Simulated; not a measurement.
System CuRhO2 (space group R-3m, No. 166); source of the atomic positions: a calculation's input that goes back to an entry of the Crystallography Open Database (an earlier step may have relaxed or displaced it).

```
Cu Rh O
1.0
     3.07500    0.00000    0.00000
    -1.53750    2.66303    0.00000
     0.00000    0.00000   17.16501
Cu Rh O
3 3 6
Direct
  0.00000 0.00000 0.00000
  0.66667 0.33333 0.33333
  0.33333 0.66667 0.66667
  0.33333 0.66667 0.16667
  0.00000 0.00000 0.50000
  0.66667 0.33333 0.83333
  0.00000 0.00000 0.11100
  0.66667 0.33333 0.22233
  0.66667 0.33333 0.44433
  0.33333 0.66667 0.55567
  0.33333 0.66667 0.77767
  0.00000 0.00000 0.88900
```

Describe how the polyhedra about Rh are linked (bonds: O–Rh below 2.3 Å).

Rh: RhO6 octahedron, sharing edges with six neighbours.

They form layers of edge-sharing octahedra parallel to (001). Their corner atoms also have Cu as close neighbours (those links are not drawn).

Centre to centre across a shared edge: 3.08 Å.

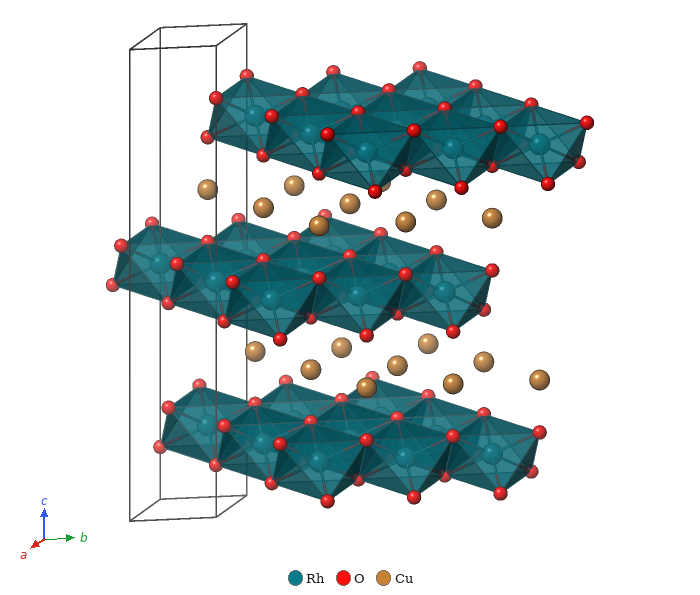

Polyhedra are drawn about Rh (bonds: O–Rh below 2.3 Å); other atoms are plain spheres.

Run time: the calculation behind this (4 atoms in its input) lasted 3.6 s of wall time on one thread (processor not recorded). The program was a development build.
